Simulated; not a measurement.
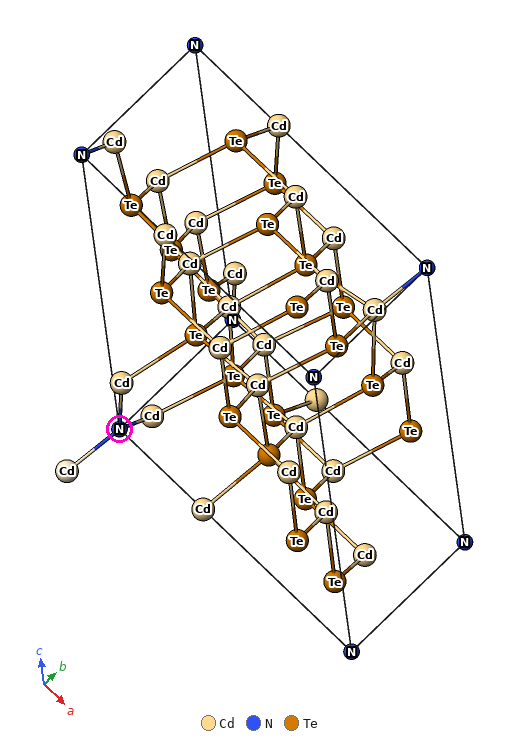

Structure drawing (ball-and-stick), viewed slightly off an axis. One simulation cell is outlined, and atoms on its boundary appear in each equivalent place. The neighbours of the ringed atom that lie outside the box are added in fainter colours.

Edges and angles: a = 11.465 Å, b = 11.465 Å, c = 11.465 Å, α = 109.47°, β = 109.47°, γ = 109.47°.

Connected in the drawing: Cd–N up to 2.78 Å, Cd–Te up to 3.61 Å (cut-off distances).

The composition is Cd₁₆Te₁₅N.

Question: What is the coordination of Te?

Answer: Each Te has four Cd in a distorted tetrahedral arrangement at about 2.8 to 3.0 Å.

Question: Identify the circled atom and its coordination.

Answer: It is the only nitrogen atom in the cell, bonded to three Cd in a trigonal planar arrangement at about 2.2 Å.

Question: Does the bonding give isolated units, chains, sheets or a framework?

Answer: The bonds build a three-dimensional framework.

It goes back to a structure listed in the Materials Project, repeated into a supercell with a point defect put in. The atoms were relaxed in a fixed cell with DFT PBE, scalar-relativistic, plane waves, PAW.

The PBE relaxation behind this (32 atoms in its input) took 22 min of wall time on 4 threads of Intel Xeon at 2.7 GHz, with a peak memory of 7.1 GiB. The command was `dft run input.yaml --threads 4 --pin off --max-ram 8192MiB --backend cpu --events-out ev --progress --plain --runs-dir out`. The host was shared, so the time is rough. The program was a development build.
